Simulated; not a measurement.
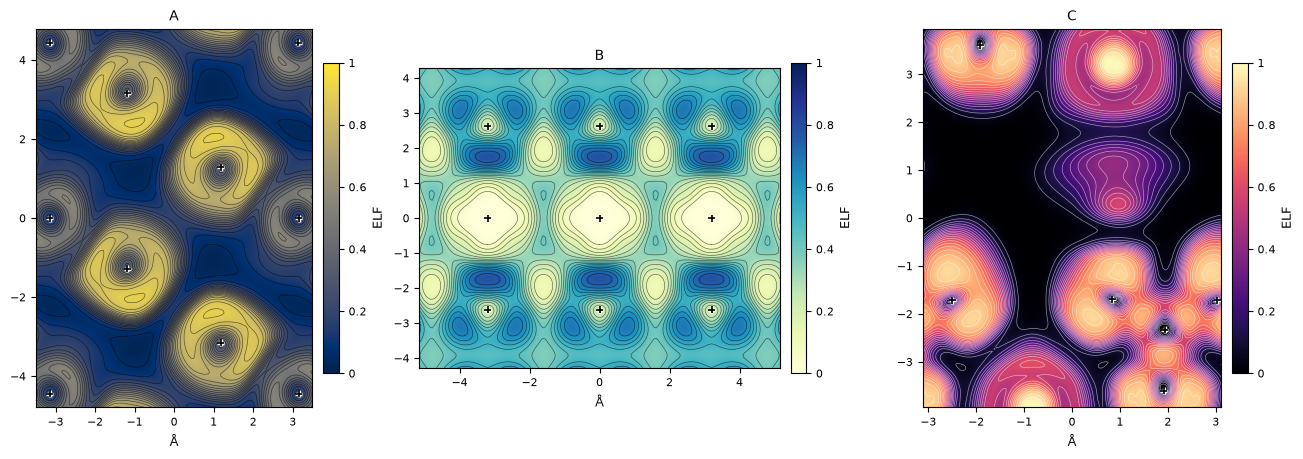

The electron localisation function of 3 systems, each on a plane through atoms (crosses mark nuclei in the plane).

Level of theory: Kohn-Sham DFT of a periodic cell, PBE, all-electron PAW datasets made for the crystal.

System 1: HPbNO₄, the (101) plane of the conventional cell. Space group P1; a generated structure, not necessarily the stable one.

```cif
data_structure
_symmetry_space_group_name_H-M 'P 1'
_symmetry_Int_Tables_number 1
_cell_length_a 3.8578
_cell_length_b 5.5352
_cell_length_c 6.0554
_cell_angle_alpha 106.621
_cell_angle_beta 93.975
_cell_angle_gamma 90.445
_cell_volume 123.55
loop_
_atom_site_label
_atom_site_type_symbol
_atom_site_fract_x
_atom_site_fract_y
_atom_site_fract_z
_atom_site_occupancy
H1 H 0.10913 0.65718 0.54463 1
Pb1 Pb 0.61029 0.52127 0.15100 1
N1 N 0.91580 0.96263 0.95867 1
O1 O 0.01384 0.13639 0.88084 1
O2 O 0.72398 0.01057 0.12858 1
O3 O 0.00389 0.73732 0.87043 1
O4 O 0.11927 0.59324 0.37651 1
```

System 2: Si₂Mo, the (010) plane of the conventional cell. Space group I4/mmm; computed pressure about 2 GPa in this cell.

```
Mo Si
1.0
     3.20000    0.00000    0.00000
     0.00000    3.20000    0.00000
     0.00000    0.00000    7.86100
Mo Si
2 4
Direct
  0.00000 0.00000 0.00000
  0.50000 0.50000 0.50000
  0.00000 0.00000 0.66700
  0.50000 0.50000 0.16700
  0.00000 0.00000 0.33300
  0.50000 0.50000 0.83300
```

System 3: MoS₂, the (010) plane of the conventional cell. Space group C2/m; a generated structure, not necessarily the stable one; built by placing these elements on a known structure type; not relaxed (largest force 1.2 eV/Å); computed pressure about −4 GPa in this cell.

```
CELL_PARAMETERS angstrom
6.29599 0.00000 0.00000
0.00000 3.85956 0.00000
-0.00310 0.00000 4.43933
ATOMIC_POSITIONS crystal
Mo 0.00000 0.00000 0.00000
Mo 0.50000 0.50000 0.00000
S 0.18790 0.50000 0.28890
S 0.68790 0.00000 0.28890
S 0.31210 0.00000 0.71110
S 0.81210 0.50000 0.71110
```

**Match each panel to its system.**

Panel A is system 3, MoS₂: the plane holds Mo and S. Mo–S (2.35 Å): the ELF peaks at about 0.85 in the valence shell of S, 0.8 Å from its nucleus, and is about 0.45 at the midpoint. Panel B is system 2, Si₂Mo: the plane holds Mo and Si. Si–Mo (2.62 Å): the ELF peaks at about 0.80 in the valence shell of Si, 0.9 Å from its nucleus, and is about 0.45 at the midpoint. Panel C is system 1, HPbNO₄: the plane holds N and O. N–O (1.25 Å): the ELF peaks at about 0.85 between the atoms (inside overlapping PAW spheres, so only a guide) (localised, covalent bonding).

Cost: 3 timed runs behind this (inputs of 3 to 7 atoms) took 9.1 to 44 s of wall time each, on 2 to 8 threads of Intel Xeon 6975P-C (Granite Rapids) or Intel Xeon at 2.7 GHz. Launch command of the longest: `dft run input.yaml --threads 8 --pin off --max-ram 24576MiB --backend cpu --events-out ev --progress --plain --runs-dir out`. The hosts were shared, so the times are rough. The program was a development build.
